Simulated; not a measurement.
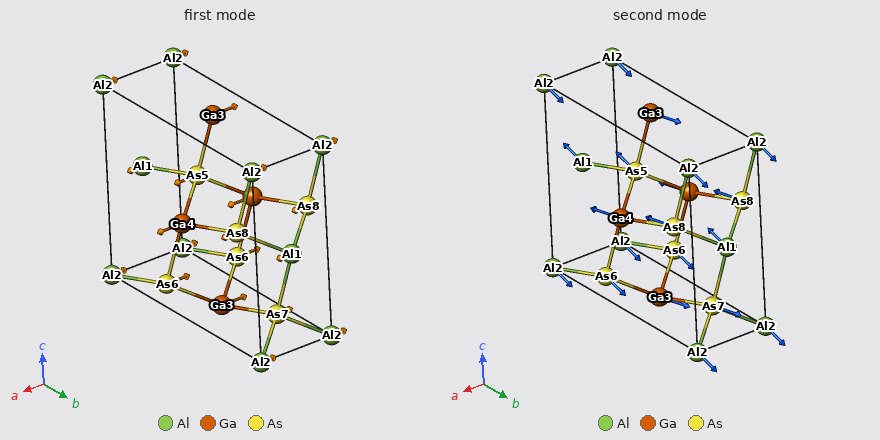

The system is AlGaAs₂ (R3m, No. 160; 8 atoms in the cell); the picture shows the reference structure; its two panels give the patterns of the first and the second mode as arrows. The energy is mapped over two normal modes frozen in (zone-centre modes of the 8-atom cell of this scan, which folds in the wave vector (0, 1/2, 1/2) of the primitive cell). Coordinates scanned: (1) amplitude of mode 4 (63 cm⁻¹), largest displacement; (2) amplitude of mode 5 (64 cm⁻¹), largest displacement. Nothing is relaxed (the cell and all other modes fixed). The grid has 7 × 7 points; 16 points were computed and 33 follow by symmetry. Points are written as (first, second). Energies: eV per cell, counted from the lowest grid point. The band gap closes in part of the range. All numbers below come from an electronic-structure code, DFT PBE, scalar-relativistic, plane waves, PAW. Settings: cutoff 420 eV, k-mesh 8×4×4 in the order of the run's cell vectors, gaussian smearing 0.05 eV, no spin polarisation.

Its coordinates:

```yaml
crystal:
  lattice:
    - [2.02866, -3.51374, 0.00000]
    - [2.02866, 1.17125, 6.62340]
    - [-6.08597, -3.51374, 0.00000]
  atoms:
    - { symbol: Al, position: [0.50000, 0.99919, 0.49973] }
    - { symbol: Al, position: [0.00000, 0.99919, 0.99973] }
    - { symbol: Ga, position: [0.50000, 0.50049, 0.00016] }
    - { symbol: Ga, position: [0.00000, 0.50049, 0.50016] }
    - { symbol: As, position: [0.50000, 0.37390, 0.62463] }
    - { symbol: As, position: [0.00000, 0.37390, 0.12463] }
    - { symbol: As, position: [0.50000, 0.87643, 0.12548] }
    - { symbol: As, position: [0.00000, 0.87643, 0.62548] }
```

The input of one point:

```yaml
crystal:
  lattice:
    - [2.028655882, -3.5137350587, 0.0]
    - [2.028655882, 1.1712450196, 6.6234030866]
    - [-6.0859676461, -3.5137350587, 0.0]
  atoms:
    - { symbol: Al, position: [0.5, 0.9991891509, 0.499729717] }
    - { symbol: Al, position: [0.0, 0.9991891509, 0.999729717] }
    - { symbol: Ga, position: [0.5, 0.5004876173, 0.0001625391] }
    - { symbol: Ga, position: [0.0, 0.5004876173, 0.5001625391] }
    - { symbol: As, position: [0.5, 0.3738989855, 0.6246329952] }
    - { symbol: As, position: [0.0, 0.3738989855, 0.1246329952] }
    - { symbol: As, position: [0.5, 0.8764272463, 0.1254757488] }
    - { symbol: As, position: [0.0, 0.8764272463, 0.6254757488] }
basis:
  ecutwfc: 420
kpoints:
  mp_grid: { grid: [8, 4, 4] }
hamiltonian:
  xc: pbe
  pseudopotentials: { kind: paw, paw: { folder: soft_1 } }
scf:
  occupations: { method: gaussian, width: 0.05 }
output:
  forces: true
  stress: true
  eigenvalues: true
```

Range: amplitude of mode 4 (63 cm⁻¹), largest displacement from −0.505 to 0.505 Å; amplitude of mode 5 (64 cm⁻¹), largest displacement from −0.505 to 0.505 Å.

> What landscape does the calculation give?

The lowest grid point is at (0.000 Å, 0.000 Å). It is the only kind of minimum in the scanned range. The highest grid point, (−0.505 Å, −0.505 Å), lies 1.45 eV above the lowest.

```tsv
second ↓, first →	−0.505	−0.337	−0.168	0.000	0.168	0.337	0.505
0.505	1.45	1.08	0.85	0.77	0.85	1.08	1.45
0.337	1.02	0.63	0.40	0.33	0.40	0.63	1.02
0.168	0.76	0.37	0.15	0.08	0.15	0.37	0.76
0.000	0.68	0.29	0.07	0.00	0.07	0.29	0.68
−0.168	0.76	0.37	0.15	0.08	0.15	0.37	0.76
−0.337	1.02	0.63	0.40	0.33	0.40	0.63	1.02
−0.505	1.45	1.08	0.85	0.77	0.85	1.08	1.45
```

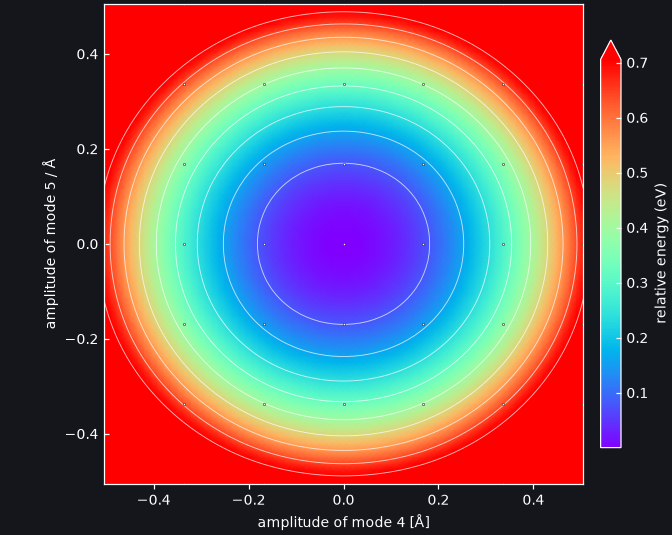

Drawn: a smooth colour map with a few white contour lines, dots at the grid points, one colour for all values above the top of the scale. Between grid points the surface is interpolated.

Each point was launched as `dft run input.yaml --threads 2 --pin off --max-ram 4096MiB --backend cpu --events-out ev --progress --plain --runs-dir out`. Time for the 16 points that were run: 21 min on 2 threads of Arm Neoverse N1, on a shared host.
